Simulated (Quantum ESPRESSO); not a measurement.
# Energy of MgB2 along an even scaling of the cell

System: MgB2 (3 atoms in the cell).
Method: Kohn-Sham DFT of a periodic cell, PBEsol, GBRV 1.5 PBEsol, no spin polarisation (Quantum ESPRESSO 7.5).

The 7 runs differ only in the geometry, by an even scaling of the cell at fixed fractional positions. The structure derives from an entry of the Crystallography Open Database.

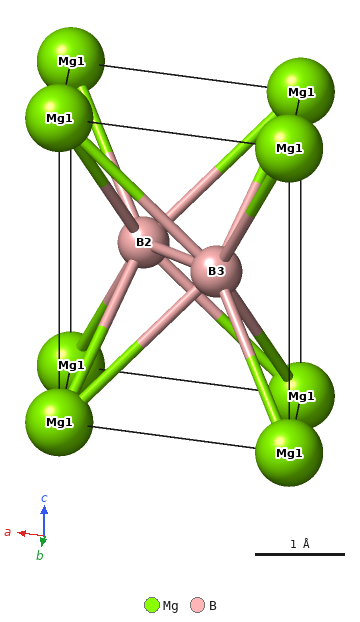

Figure 1. The structure of run 4 (ball-and-stick view of the cell of the calculation, seen at an oblique angle; atoms are numbered from 1 in the order of the input). An atom can appear more than once, as a periodic image.

## Input file of run 4
```
&CONTROL
  calculation = 'scf'
  prefix = 'pwscf'
  outdir = './tmp'
  pseudo_dir = './pseudo'
  tprnfor = .true.
  tstress = .true.
  disk_io = 'low'
/
&SYSTEM
  ibrav = 0
  celldm(1) = 8
  nat = 3
  ntyp = 2
  ecutwfc = 45
  ecutrho = 360
  nbnd = 14
  occupations = 'smearing'
  smearing = 'fd'
  degauss = 0.00367493
/
&ELECTRONS
  conv_thr = 6d-10
  electron_maxstep = 120
  mixing_beta = 0.5
/
ATOMIC_SPECIES
Mg    24.3050 mg_pbesol_v1.4.uspp.F.UPF
B     10.8100 b_pbesol_v1.4.uspp.F.UPF
CELL_PARAMETERS alat
  0.7287256368088   0.0000000000000   0.0000000000000
 -0.3643628184044   0.6310949138713   0.0000000000000
  0.0000000000000   0.0000000000000   0.8321881421321
ATOMIC_POSITIONS crystal
Mg     0.0000000000    0.0000000000    0.0000000000
B      0.6666666667    0.3333333333    0.5000000000
B      0.3333333333    0.6666666667    0.5000000000
K_POINTS automatic
10 10 8 0 0 0
```

## File pp_density.in of run 4
```
&INPUTPP
  prefix = 'pwscf'
  outdir = './tmp'
  filplot = 'density.dat'
  plot_num = 0
/
&PLOT
  nfile = 1
  filepp(1) = 'density.dat'
  iflag = 3
  output_format = 6
  fileout = 'density.cube'
/
```

## File pp_potential.in of run 4
```
&INPUTPP
  prefix = 'pwscf'
  outdir = './tmp'
  filplot = 'potential.dat'
  plot_num = 11
/
&PLOT
  nfile = 1
  filepp(1) = 'potential.dat'
  iflag = 3
  output_format = 6
  fileout = 'potential.cube'
/
```

Command:
```bash
OMP_NUM_THREADS=1 mpirun -n 2 pw.x -nk 2 -in pw.in > pw.out
OMP_NUM_THREADS=1 mpirun -n 1 pp.x -in pp_density.in > pp_density.out
OMP_NUM_THREADS=1 mpirun -n 1 pp.x -in pp_potential.in > pp_potential.out
```

Lattice vectors (Å) and fractional positions of run 4:
```
   3.085000    0.000000    0.000000
  -1.542500    2.671688    0.000000
   0.000000    0.000000    3.523000
Mg  0.000000  0.000000  0.000000
B   0.666667  0.333333  0.500000
B   0.333333  0.666667  0.500000
```

Run 2 has the same physical settings and fractional positions; its lattice vectors (Å) are:
```
   3.043306    0.000000    0.000000
  -1.521653    2.635580    0.000000
   0.000000    0.000000    3.475386
```

## Results, with one run withheld

```csv
run,volume per atom (Å³),"free energy per atom, from the lowest run given (meV)",pressure (GPa)
1,9.098,8.58,7.05
2,9.292,?,?
3,9.485,0.00,0.06
4,9.679,1.67,−2.97
5,9.873,6.84,−5.74
6,10.066,15.20,−8.24
7,10.260,26.47,−10.54
```

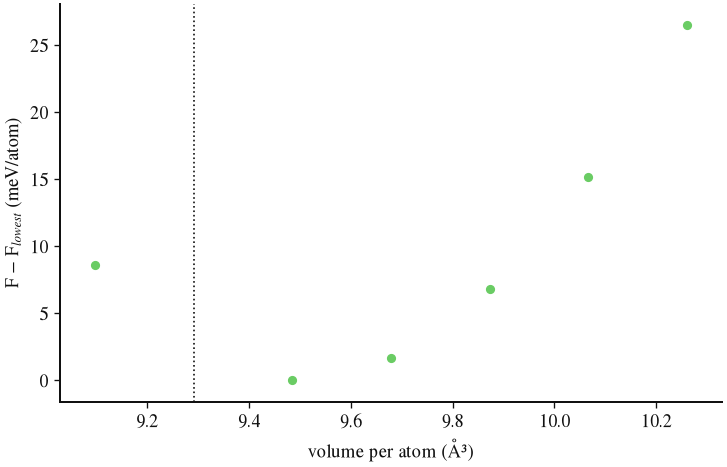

Figure 2. Free energy per atom of the runs given; the dotted line marks run 2.

Fit the runs given and predict run 2.

A cubic polynomial in V^(−2/3) (the Birch–Murnaghan form), fitted to the 6 runs given, misses them by at most 0.01 meV per atom. With x = V^(−2/3) − 0.21940 Å⁻², it reads F = 2.7199 − 1511.3 x + 2.1004e+05 x² − 1.8282e+05 x³ (meV per atom). At run 2 it gives 2.17 meV per atom, and the run itself gives 2.18. The slope of the fit gives a pressure −dF/dV of 3.49 GPa there, and the run prints 3.39 GPa. The two needn't agree exactly: the fit is approximate, and the printed stress is taken on a finite basis. The fit has its minimum at 9.495 Å³ per atom, where V d²F/dV² gives 155 GPa. Cell shape and fractional positions are held, so this is the stiffness under even scaling; the relaxed bulk modulus wasn't computed.

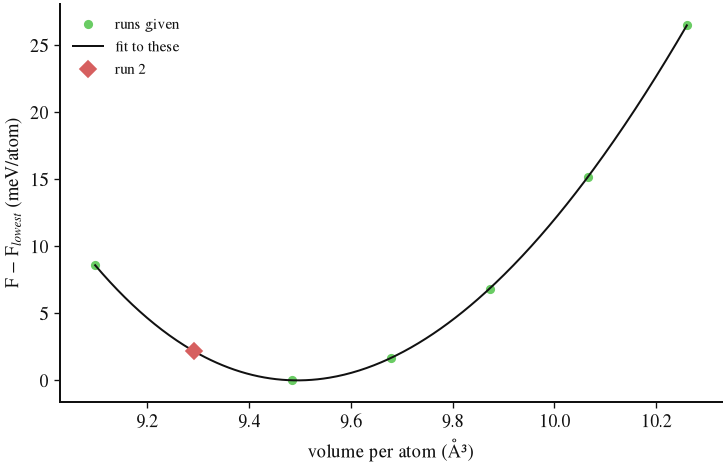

Figure 3. The fit and the withheld run.

## Some lines of the output (run 2)
```
[...]
     unit-cell volume          =     188.1141 (a.u.)^3
     number of k points=    70  Fermi-Dirac smearing, width (Ry)=  0.0037
     total energy              =    -137.78175388 Ry
     total energy              =    -137.86032911 Ry
     total energy              =    -137.86063415 Ry
     total energy              =    -137.86069072 Ry
     total energy              =    -137.86069673 Ry
     total energy              =    -137.86069772 Ry
     total energy              =    -137.86069789 Ry
     the Fermi energy is     9.4683 ev
!    total energy              =    -137.86069789 Ry
     The total energy is F=E-TS. E is the sum of the following terms:
     Computing stress (Cartesian axis) and pressure
          total   stress  (Ry/bohr**3)                   (kbar)     P=       33.89
```

Cost: 7 timed runs behind this (PBEsol single point; inputs of 3 atoms) took 6.7 to 9.5 s of wall time each (median 7.2 s), on 2 MPI ranks of Arm Neoverse V2. The hosts were shared with other jobs, which can slow a run.
